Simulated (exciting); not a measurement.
# P: 7 runs along one coordinate

System: P (P2/m, 2 atoms in the cell).
Method: Kohn-Sham DFT of a periodic cell, PBEsol, all-electron LAPW+lo, shipped species files, no spin polarisation (exciting sodium).

The 7 runs differ only in the geometry, by an even scaling of the cell at fixed fractional positions. The structure derives from a Materials Project entry.

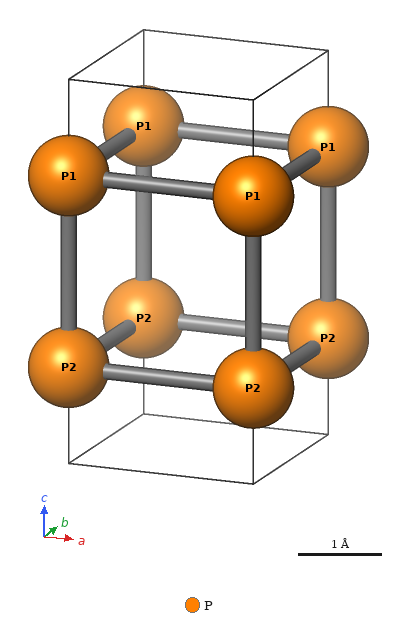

Figure 1. The structure of run 4 (ball-and-stick view of the cell of the calculation, seen slightly off an axis; atoms are numbered from 1 in the order of the input). An atom can appear more than once, as a periodic image.

## Input of run 4
```
<input>
  <title>P</title>
  <structure speciespath="./" tshift="false">
    <crystal scale="1">
      <basevect>4.582007806728 0.000000000000 0.000000000000</basevect>
      <basevect>0.000000000000 4.608163567813 0.000000000000</basevect>
      <basevect>-0.038388771628 0.000000000000 9.169769215722</basevect>
    </crystal>
    <species speciesfile="P.xml" rmt="2">
      <atom coord="0.000000030000 0.000000000000 0.749425360000"/>
      <atom coord="0.999999970000 0.000000000000 0.250574640000"/>
    </species>
  </structure>
  <groundstate do="fromscratch" ngridk="11 11 6" rgkmax="7.5" gmaxvr="14" lmaxapw="10" lmaxmat="10" lmaxvr="8" xctype="GGA_PBE_SOL" stype="Fermi Dirac" swidth="0.00183747" nempty="10" ValenceRelativity="iora*" epsengy="1e-05" epspot="1e-05" maxscl="60" tforce="true" outputlevel="normal"/>
  <properties>
    <chargedensityplot>
      <plot3d>
        <box grid="13 13 25">
          <origin coord="0 0 0"/>
          <point coord="1 0 0"/>
          <point coord="0 1 0"/>
          <point coord="0 0 1"/>
        </box>
      </plot3d>
    </chargedensityplot>
    <elfplot>
      <plot3d>
        <box grid="13 13 25">
          <origin coord="0 0 0"/>
          <point coord="1 0 0"/>
          <point coord="0 1 0"/>
          <point coord="0 0 1"/>
        </box>
      </plot3d>
    </elfplot>
    <exccplot>
      <plot3d>
        <box grid="13 13 25">
          <origin coord="0 0 0"/>
          <point coord="1 0 0"/>
          <point coord="0 1 0"/>
          <point coord="0 0 1"/>
        </box>
      </plot3d>
    </exccplot>
  </properties>
</input>
```

Command:
```bash
OMP_NUM_THREADS=1 exciting_smp
```

Lattice vectors (Å) and fractional positions of run 4:
```
   2.424694    0.000000    0.000000
   0.000000    2.438535    0.000000
  -0.020314    0.000000    4.852433
P   0.000000  0.000000  0.749425
P   1.000000  0.000000  0.250575
```

Run 2 has the same physical settings and fractional positions; its lattice vectors (Å) are:
```
   2.391924    0.000000    0.000000
   0.000000    2.405578    0.000000
  -0.020040    0.000000    4.786851
```

## Results, with one run withheld

```tsv
run	volume per atom (Å³)	free energy per atom, from the lowest run given (meV)
1	13.485	14.21
2	13.772	?
3	14.059	0.00
4	14.345	0.19
5	14.632	4.76
6	14.919	12.97
7	15.206	24.14
```

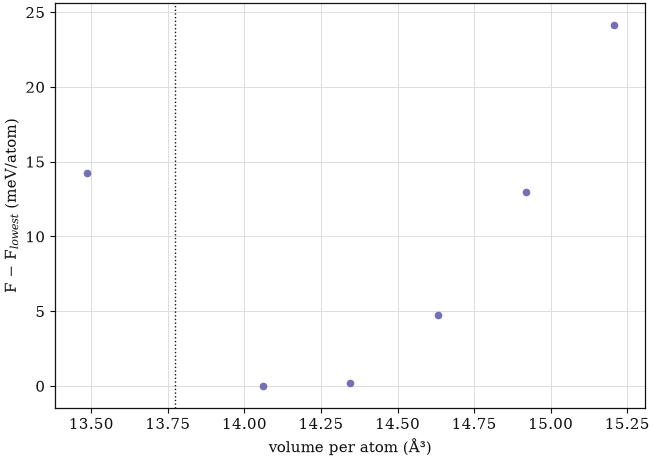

Figure 2. Free energy per atom of the runs given; the dotted line marks run 2.

Fit the runs given and predict run 2.

A cubic polynomial in V^(−2/3) (the Birch–Murnaghan form), fitted to the 6 runs given, misses them by at most 0.09 meV per atom. With x = V^(−2/3) − 0.16878 Å⁻², it reads F = 1.0965 − 1609.1 x + 4.1111e+05 x² + 2.1691e+06 x³ (meV per atom). At run 2 it gives 4.35 meV per atom, and the run itself gives 4.66. The fit has its minimum at 14.178 Å³ per atom, where V d²F/dV² gives 124 GPa. Cell shape and fractional positions are held, so this is the stiffness under even scaling; the relaxed bulk modulus wasn't computed.

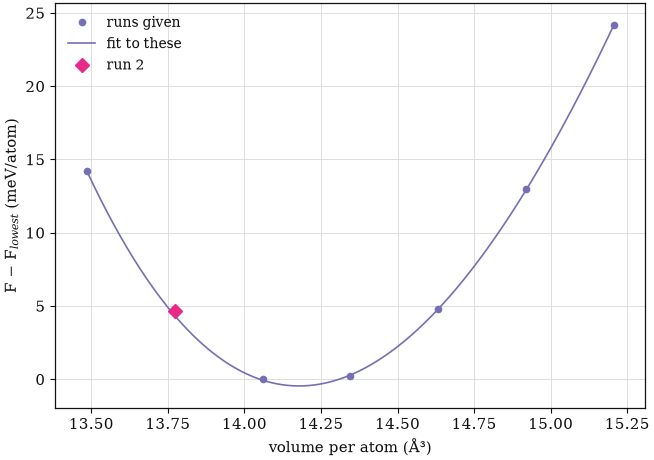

Figure 3. The fit and the withheld run.

## Some lines of the output (run 2)
```
[...]
 Absolute change in total energy   (target) :  0.135662E-03  ( 0.100000E-04)
 Total energy                               :      -683.04989971
 Fermi energy                               :         0.37572028
 DOS at Fermi energy (states/Ha/cell)       :        20.83744503
 Absolute change in total energy   (target) :  0.315252E-04  ( 0.100000E-04)
 Total energy                               :      -683.04990473
 Fermi energy                               :         0.37572024
 DOS at Fermi energy (states/Ha/cell)       :        20.83740760
 Absolute change in total energy   (target) :  0.502754E-05  ( 0.100000E-04)
 Total energy                               :      -683.04990527
 DOS at Fermi energy (states/Ha/cell)       :        20.83741308
 Absolute change in total energy   (target) :  0.535245E-06  ( 0.100000E-04)
 Total energy                               :      -683.04990532
 DOS at Fermi energy (states/Ha/cell)       :        20.83741294
```

Wall-clock times with 2 atoms in the input: PBEsol equation of state (6 runs), 89 s to 1.8 min each; PBEsol single point, 1.9 min. They ran on one thread of Arm Neoverse V2. This isn't a like-for-like benchmark. The hosts were shared, so the times are rough.
